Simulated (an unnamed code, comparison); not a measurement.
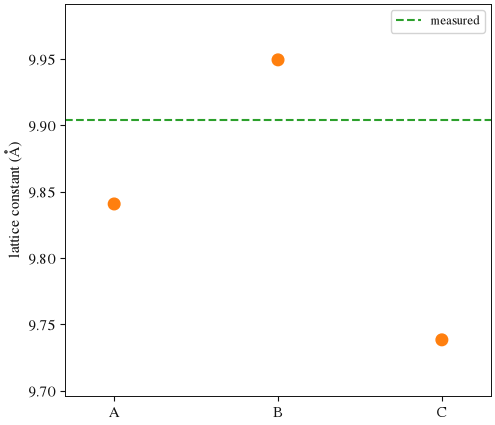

The plot gives the computed lattice constant c (I4/mmm, standard setting) by several levels of theory beside the measured value for LaNi₂Ge₂, space group I4/mmm (No. 139). The labels are replaced by letters. In alphabetical order the cases are: LDA; PBEsol; r2SCAN.

Method: density functional and related methods for the ideal system with static nuclei, beside a published experiment (unnamed code).

| setting | value |
| --- | --- |
| measurement temperature | 300 K |

The measurement: powder XRD, Rietveld; polycrystalline, arc-melted.

**Which letter stands for which level of theory?**

A: PBEsol (9.841 Å); B: r2SCAN (9.949 Å); C: LDA (9.738 Å).

Caveats: about the measurement and the calculation: same lattice constant in the same I4/mmm setting; measured at 300 K against static nuclei.

Notes kept with the whole set of runs made for this paper; some concern runs or levels that aren't shown here:
- The r2SCAN run 'elastic' ended as timeout.
- Cells, moduli and phonons were computed without spin-orbit coupling.
- The runs used are flagged as follows: more bands were taken in during the run (LDA elastic on 12×12×12).
- Plain PBE (with or without D3, U or spin-orbit coupling) is not among the levels shown.

Cost: 7 of the runs behind this (unnamed code; inputs of 5 atoms) took 32 s to 54 min of wall time each (median 8 min), on 2 threads of various AMD EPYC and Arm Neoverse processors. Among them: r2SCAN single point, 32 s; PBEsol elastic-constant run, 54 min. This isn't a like-for-like benchmark. The hosts were shared, so the times are rough. The unnamed code was a development build.
